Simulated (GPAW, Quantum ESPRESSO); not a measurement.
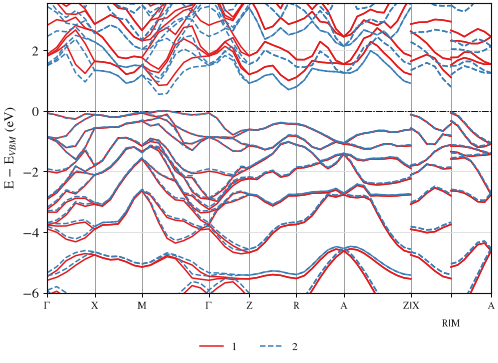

Band structures of Ge, space group P4_32_12, 12 atoms in the cell (a = 5.930 Å, c = 6.980 Å (tetragonal axes)), by two methods on the same cell. Each is counted from its own valence-band top.

### Which curve is which? The methods: r2SCAN (GPAW), PBE (Quantum ESPRESSO).

1 is r2SCAN (GPAW); 2 is PBE (Quantum ESPRESSO). r2SCAN (GPAW) gives a gap of 0.84 eV along the path and PBE (Quantum ESPRESSO) gives a gap of 0.55 eV along the path.

Settings. r2SCAN (GPAW): GPAW PAW data sets (gpaw-data 1.2.1), no spin polarisation, no spin-orbit coupling, 3×3×3 k mesh, 600 eV cutoff, Fermi-Dirac smearing of 0.05 eV (GPAW 26.7.0). PBE (Quantum ESPRESSO): SSSP 1.3 efficiency PBE, no spin polarisation, no spin-orbit coupling, 5×5×4 k mesh, 748 eV cutoff, Fermi-Dirac smearing of 0.05 eV (Quantum ESPRESSO 7.5).

Points of the k mesh that the path doesn't sample narrow the gap to 0.78 eV (r2SCAN (GPAW)). Bands are joined in order of energy. The two runs differ in program as well. The cell is at 4 GPa in PBE (Quantum ESPRESSO) and 1 GPa in r2SCAN (GPAW). Spin-orbit coupling is left out, which matters for Ge. LDA, GGA and most meta-GGA functionals understate gaps. This isn't the form of Ge at room conditions, which is diamond. r2SCAN (GPAW): the PAW data sets were made with another functional.

Wall times with 12 atoms in the input: PBE band structure in Quantum ESPRESSO, 23 min on 2 MPI ranks of AMD EPYC 7R43 (Zen 3). The hosts were shared, so the times are rough.
